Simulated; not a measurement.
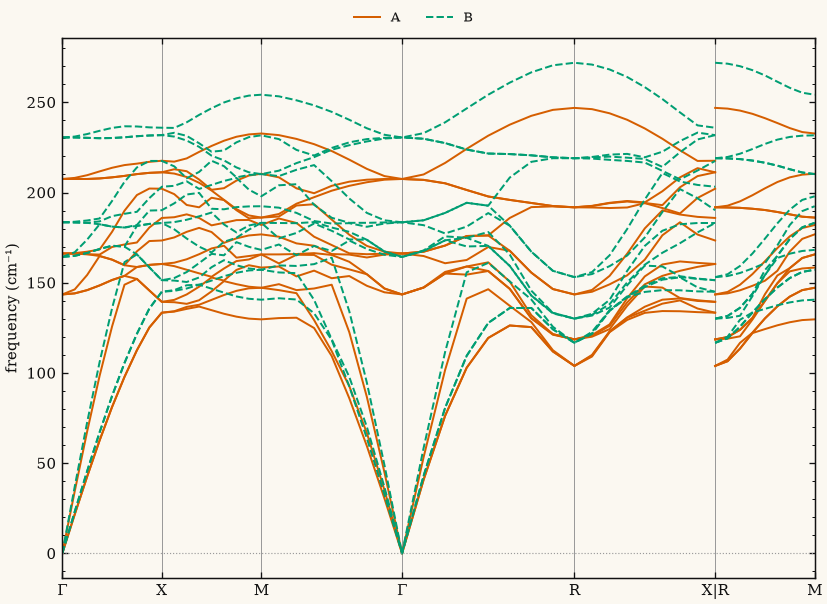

The figure compares two calculations of the phonon dispersion along Γ–X–M–Γ–R–X|R–M. The first is for NbRh₃, space group Pm-3m (No. 221).

Structure:
```yaml
crystal:
  lattice:
    - [3.87262, 0.00000, 0.00000]
    - [0.00000, 3.87262, 0.00000]
    - [0.00000, 0.00000, 3.87262]
  atoms:
    - { symbol: Nb, position: [0.00000, 0.00000, 0.00000] }
    - { symbol: Rh, position: [0.00000, 0.50000, 0.50000] }
    - { symbol: Rh, position: [0.50000, 0.00000, 0.50000] }
    - { symbol: Rh, position: [0.50000, 0.50000, 0.00000] }
```

Method: harmonic phonon frequencies at points of high symmetry, interpolated from the force constants of a q mesh with the long-range term in polar insulators, imaginary frequencies are negative; plane waves with PAW datasets, Γ-centred k mesh. Level: PBEsol, no spin polarisation.

- wave cutoff: 420 eV
- k mesh: 12×12×12
- occupations: Fermi–Dirac
- smearing width: 0.15 eV
- volume relative to the relaxed cell: 1.02
- phonon method: linear response
- q mesh: 2×2×2

In the second, the cell is compressed by 3.9 % in volume, to 13.95 Å³/atom.

Which of A and B is the second calculation, and what did the change do?

B. The highest frequency on the path rises from 246.9 to 271.9 cm⁻¹ (+10 %) and the lowest frequency at R rises from 103.9 to 116.7 cm⁻¹ (+12 %). The shift of the highest frequency on the path amounts to a Grüneisen parameter of 2.41.

For both, limits of the calculation: levels loosely converged; metal sensitive to the k mesh.

Two timed runs behind this (PBEsol phonon) needed 17 min of wall time each, on 2 threads (processor not recorded). The program was a development build.
